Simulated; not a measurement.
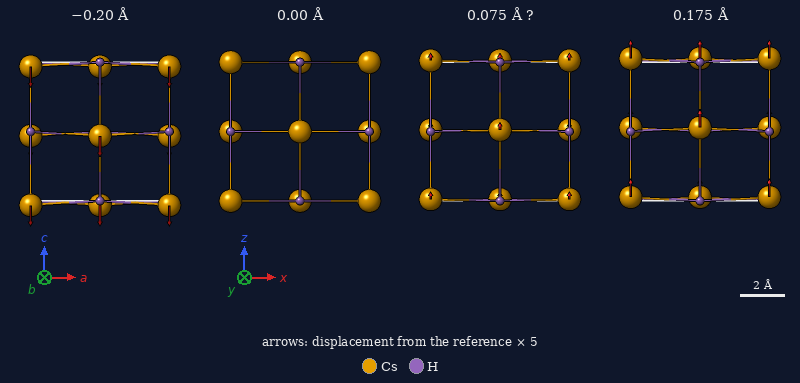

Energy scan for solid CsH (Fm-3m), in which the whole Cs sublattice is shifted rigidly, along Cartesian [0 0 1], all else fixed. The picture is a ball-and-stick view of the conventional cell (4 times the calculation's cell), seen along the b axis. Red arrows: displacements from the reference. Lengths and directions refer to the drawn axes.

Level of theory: DFT LDA, scalar-relativistic, plane waves, PAW. (plane-wave cutoff 420 eV; k-point mesh 8 × 8 × 8; occupations gaussian; smearing width 0.05 eV; no spin polarisation). Energies (free energies at the smearing named) are counted from the cell as listed in its source, which wasn't relaxed.

```csv
displacement (Å),E − E(ref) (meV/cell)
−0.200,9.6
−0.100,2.3
0.000,0.0
0.025,0.1
0.050,0.6
0.075,?
0.125,3.6
0.150,5.2
0.175,7.2
```

### Fill in the missing row.

A straight line between the two neighbours gives 1.6 meV/cell. A cubic through the four nearest rows (0.025, 0.050, 0.125, 0.150) gives, with Lagrange weights, (−0.3000)(0.1) + (1.0000)(0.6) + (0.5000)(3.6) + (−0.2000)(5.2) = 1.3 meV/cell. The calculation gives 1.3 meV/cell, so the cubic is right to the digits shown and the straight line 0.3 meV/cell too high, as the curve bends upwards here.

The whole profile:

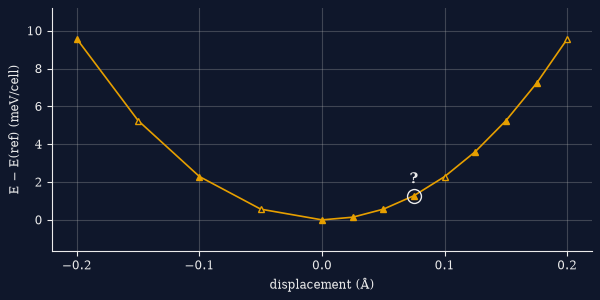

Run times: 9 of the runs behind this (LDA single point; inputs of 2 atoms) took 1.5 to 2.8 s of wall time each (median 2 s), on one thread of Arm Neoverse V1 (where recorded). Launch command of the longest: `dft run input.yaml --threads 1 --pin off --max-ram 1228MiB --backend cpu --events-out ev --progress --plain --runs-dir out`. Some hosts were shared, so the times are rough. The program was a development build.
